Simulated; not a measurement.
System: a (001) slab cut from Sc2Al (P6_3/mmc), ended by Sc above and ScAl below, 6 atoms in the cell, repeats removed: 1.

```xyz
6
Lattice="4.8987 0.0000 0.0000 -2.4493 4.2424 0.0000 0.0000 0.0000 19.6198" Properties=species:S:1:pos:R:3 pbc="T T T"
Sc    2.4493    1.4141    7.5000
Al    0.0000    2.8282    7.5000
Sc    0.0000    0.0000    9.0399
Sc    0.0000    2.8282   10.5799
Al    2.4493    1.4141   10.5799
Sc    0.0000    0.0000   12.1198
```

Computed with an electronic-structure code: DFT PBE, scalar-relativistic, plane waves, PAW, no spin polarisation, 9×9×1 k mesh.

What does the potential across the slab give for the work function?

The work function is 2.82 eV at the right face and 3.88 eV at the left. The vacuum level is 1.06 eV higher at the left than at the right, so the slab carries a dipole along its normal; the ramp in the vacuum, at or near the edge of the plot, is the dipole correction that keeps each side flat. The outermost atoms are 4.6 Å apart, which leaves 15.0 Å of vacuum in a cell 19.6 Å high.

The atoms aren't at rest in this cell (largest force 0.9 eV/Å), so the relaxed material can differ.

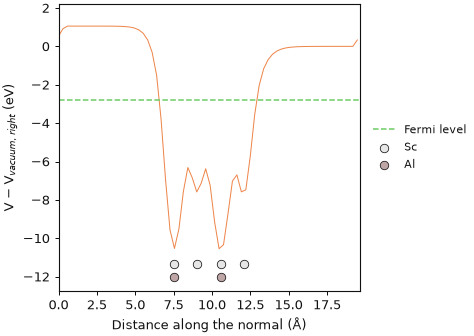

Plane-averaged electrostatic potential energy of an electron across the slab; circles at the bottom mark the heights of the atoms.

The PBE single point behind this (6 atoms in its input) took 17 s of wall time on one thread of Arm Neoverse V1, with a peak memory of 0.51 GiB. Command: `dft run input.yaml --threads 1 --pin off --max-ram 2560MiB --backend cpu --events-out ev --progress --plain --runs-dir out`. The host was shared, so the time is rough. The program was a development build.
